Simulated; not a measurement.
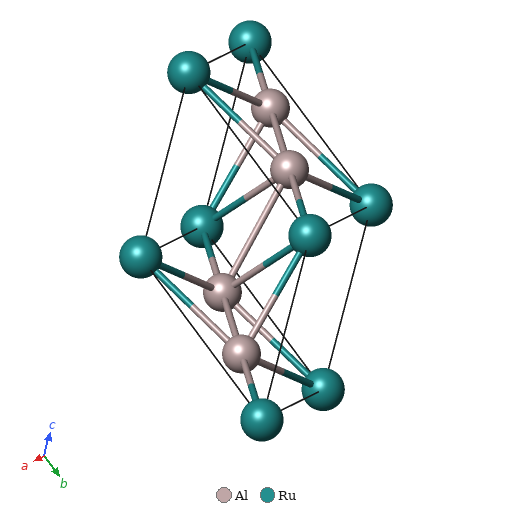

System: Al₂Ru, space group I4/mmm (No. 139). The picture shows the cell.

Structure:
```xyz
3
Lattice="-1.5607 1.5607 4.2116 1.5607 -1.5607 4.2116 1.5607 1.5607 -4.2116" Properties=species:S:1:pos:R:3 pbc="T T T"
Al    0.0000    0.0000    5.5515
Al    0.0000    0.0000    2.8716
Ru    0.0000    0.0000    0.0000
```

Displacement pattern for amplitude 1 (x, y, z for each atom, in the order of the cell):
| atom | x | y | z |
| --- | --- | --- | --- |
| Al1 | 0.00 | 0.00 | −1.00 |
| Al2 | 0.00 | 0.00 | −1.00 |
| Ru3 | 0.00 | 0.00 | 0.53 |

Computed with an electronic-structure code: a normal mode of the cell frozen into a crystal at growing amplitude, by plane-wave density functional theory with PAW datasets, free energies less that of the undisturbed cell, pressure positive in compression; scalar-relativistic. Level: PBEsol, no spin polarisation.

- wave cutoff: 420 eV
- k mesh: 22×22×22
- occupations: Gaussian
- smearing width: 0.15 eV
- k shift: (0, 0, 0) (mesh steps)
- start: relaxed

The points at mode amplitude −0.09, −0.03, 0.06 and 0.12 follow from computed ones by symmetry.

Predict the energy change, force along the mode and pressure against mode amplitude. The mode amplitude takes the values −0.120, −0.090, −0.060, −0.030, 0.000, 0.015, 0.030, 0.045, 0.060, 0.075, 0.090, 0.105, 0.120 Å.

The energy rises on both sides of the starting structure, which is therefore the lowest of these points. The energy change is 139.8 meV/cell at mode amplitude −0.120 Å and 139.8 meV/cell at 0.120 Å; the lowest computed point is at mode amplitude 0.000 Å (0.0 meV/cell), and no other minimum shows. The force along the mode falls from 2.35 eV/Å at mode amplitude −0.120 Å to −2.35 eV/Å at 0.120 Å, and changes sign near 0.000 Å. The pressure goes from 2.039 GPa at mode amplitude −0.120 Å to 2.039 GPa at 0.120 Å, not monotonically, with a low of 0.003 GPa at 0.000 Å.

| mode amplitude, largest move (Å) | energy change (meV/cell) | force along the mode (eV/Å) | pressure (GPa) |
| --- | --- | --- | --- |
| −0.120 | 139.8 | 2.35 | 2.039 |
| −0.090 | 78.3 | 1.75 | 1.149 |
| −0.060 | 34.7 | 1.16 | 0.512 |
| −0.030 | 8.7 | 0.58 | 0.130 |
| 0.000 | 0.0 | 0.00 | 0.003 |
| 0.015 | 2.2 | −0.29 | 0.035 |
| 0.030 | 8.7 | −0.58 | 0.130 |
| 0.045 | 19.5 | −0.87 | 0.290 |
| 0.060 | 34.7 | −1.16 | 0.512 |
| 0.075 | 54.3 | −1.45 | 0.799 |
| 0.090 | 78.3 | −1.75 | 1.149 |
| 0.105 | 106.8 | −2.05 | 1.562 |
| 0.120 | 139.8 | −2.35 | 2.039 |

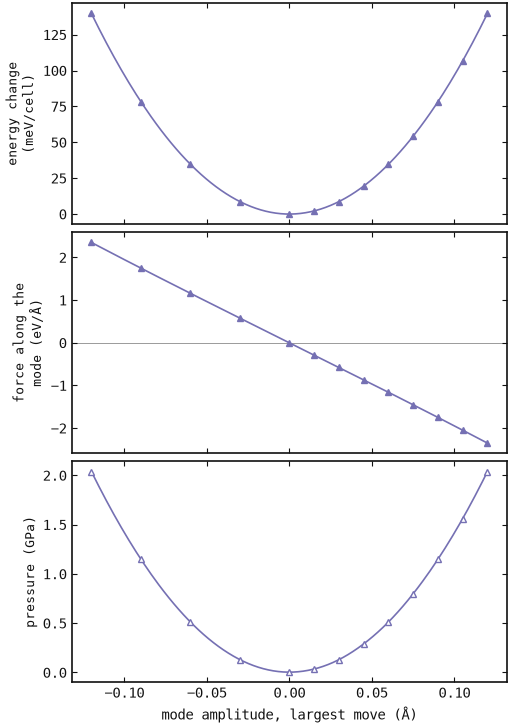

Timing: 9 of the runs behind this (PBEsol single point; inputs of 3 atoms) needed 9.6 to 29 s of wall time each (median 16 s), on 2 threads of Intel Xeon Platinum 8488C (Sapphire Rapids). Launch command: `dft run input.yaml --threads 2 --pin off --max-ram 5120MiB --backend cpu --events-out ev --progress --plain --runs-dir out`. The hosts were shared, and the program was a development build.
